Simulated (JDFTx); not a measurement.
# C: 7 runs along one coordinate

System: C (P6₃/mmc, 4 atoms in the cell).
Method: Kohn-Sham DFT of a periodic cell, PBEsol, PseudoDojo-SR-PBEsol-0.4.1-standard, no spin polarisation (JDFTx 1.7.0 (patched build)).

The 7 runs differ only in the geometry, by an even scaling of the cell at fixed fractional positions. The structure derives from an entry of the Crystallography Open Database.

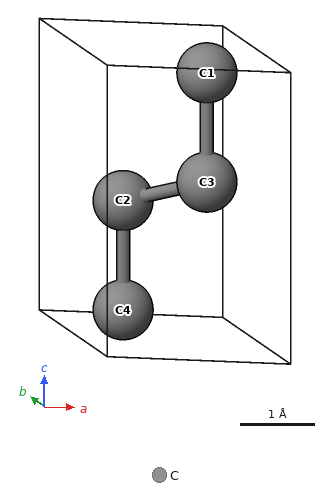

Figure 1. The structure of run 4 (ball-and-stick view of the cell of the calculation, seen slightly off an axis; atoms are numbered from 1 in the order of the input). An atom can appear more than once, as a periodic image.

### Input of run 4
```
lattice \
    4.7660782589    -2.3830391295     0.0000000000 \
    0.0000000000     4.1275448487     0.0000000000 \
    0.0000000000     0.0000000000     7.7830260169
coords-type Lattice
ion C      0.6666666667     0.3333333333     0.9375000000 1
ion C      0.3333333333     0.6666666667     0.4375000000 1
ion C      0.6666666667     0.3333333333     0.5625000000 1
ion C      0.3333333333     0.6666666667     0.0625000000 1

ion-species pseudo/C.upf
elec-cutoff 41 328
elec-ex-corr gga-PBEsol
kpoint-folding 12 12 7
elec-smearing Fermi 0.0018374661
elec-n-bands 14
electronic-SCF nIterations 100 energyDiffThreshold 1e-09
electronic-minimize nIterations 30 energyDiffThreshold 1e-7
forces-output-coords Cartesian

dump-name run.$VAR
dump End Ecomponents EigStats BandEigs Kpoints Forces Stress
```

Command:
```bash
jdftx -c 1 -i C.in -o C.out
```

Run 3 differs from it as follows:
```diff
-    4.7660782589    -2.3830391295     0.0000000000 \
-    0.0000000000     4.1275448487     0.0000000000 \
-    0.0000000000     0.0000000000     7.7830260169
+    4.7340901926    -2.3670450964     0.0000000000 \
+    0.0000000000     4.0998423708     0.0000000000 \
+    0.0000000000     0.0000000000     7.7307893691
```

### Results, with one run withheld

```tsv
run	volume per atom (Å³)	free energy per atom, from the lowest run given (meV)	pressure (GPa)	gap on the mesh (eV)
1	5.332	27.72	28.95	2.97
2	5.445	11.12	17.71	3.05
3	5.559	?	?	?
4	5.672	0.00	−1.81	3.18
5	5.786	4.19	−10.28	3.24
6	5.899	14.09	−17.99	3.30
7	6.012	29.22	−25.01	3.36
```

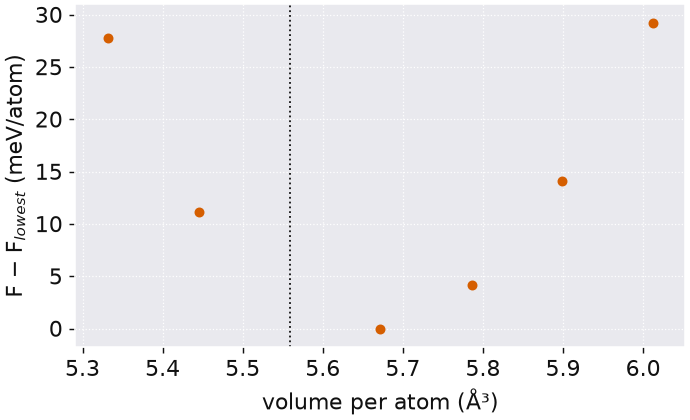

Figure 2. Free energy per atom of the runs given; the dotted line marks run 3.

Estimate the energy of run 3 from the others.

A cubic polynomial in V^(−2/3) (the Birch–Murnaghan form), fitted to the 6 runs given, misses them by at most 0.03 meV per atom. With x = V^(−2/3) − 0.31403 Å⁻², it reads F = 0.10557 − 411.18 x + 1.8041e+05 x² − 98274 x³ (meV per atom). At run 3 it gives 2.07 meV per atom, and the run itself gives 2.10. The slope of the fit gives a pressure −dF/dV of 7.69 GPa there, and the run prints 7.49 GPa. The two needn't agree exactly: the fit is approximate, and the printed stress carries an error of its own. The fit has its minimum at 5.652 Å³ per atom, where V d²F/dV² gives 451 GPa. Cell shape and fractional positions are held, so this is the stiffness under even scaling; the relaxed bulk modulus wasn't computed. The gap on the mesh goes, without turning, from 2.97 eV in run 1 to 3.36 eV in run 7; run 3 has 3.12 eV. These are gaps of this functional on this mesh, which can miss the band edges; they aren't the measured gap.

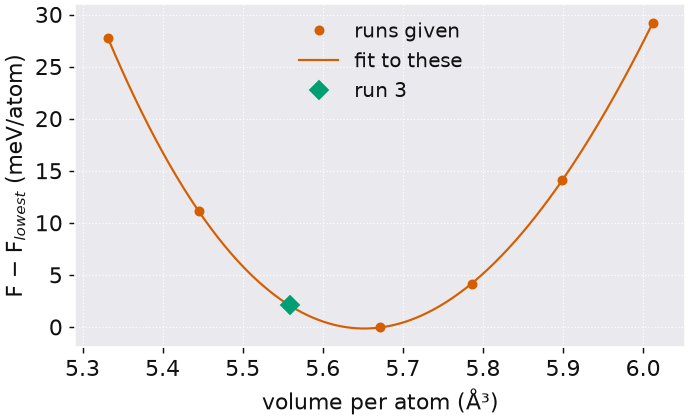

Figure 3. The fit and the withheld run.

### Some lines of the output (run 3)
```
[...]
unit cell volume = 150.047
     Etot =      -22.8634620133229589
        F =      -22.8634620133229589
	HOMO-LUMO gap: +0.114483
	Optical gap  : +0.174502 at state 0 ( [ +0.000000 +0.000000 +0.000000 ] spin 0 )
```

Time and hardware: 7 timed runs behind this (PBEsol equation of state; inputs of 4 atoms) took 43 to 50 s of wall time each (median 48 s), on one thread of Intel Xeon Platinum 8488C (Sapphire Rapids). The hosts were shared, so the times are rough.
